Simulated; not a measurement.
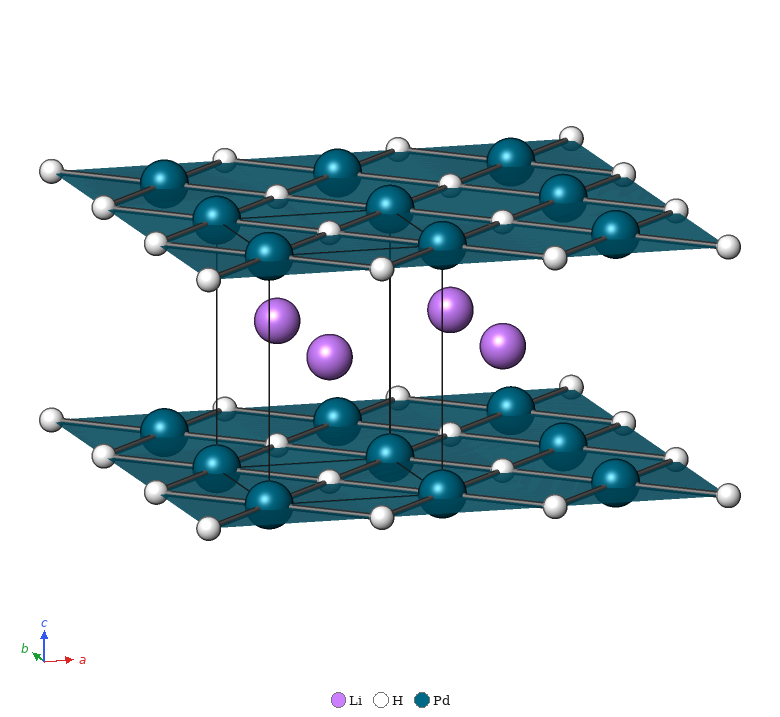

Polyhedra are drawn about Pd (bonds: H–Pd below 2.2 Å); other atoms are plain spheres.

LiHPd (space group P4/mmm, No. 123): the input geometry of an electronic-structure calculation (not necessarily at equilibrium).

Sharing among the drawn polyhedra:

```csv
site,polyhedron,corner-sharing neighbours,edge-sharing,face-sharing,bond (Å)
Pd,PdH4 square,4,4,0,1.97
```

They form layers of corner- and edge-sharing squares parallel to (001). Their corner atoms also have Li as close neighbours (those links are not drawn).

A run of the PBE single point behind this (3 atoms in its input) took 4.8 s of wall time on 2 threads (processor not recorded). The program was a development build.
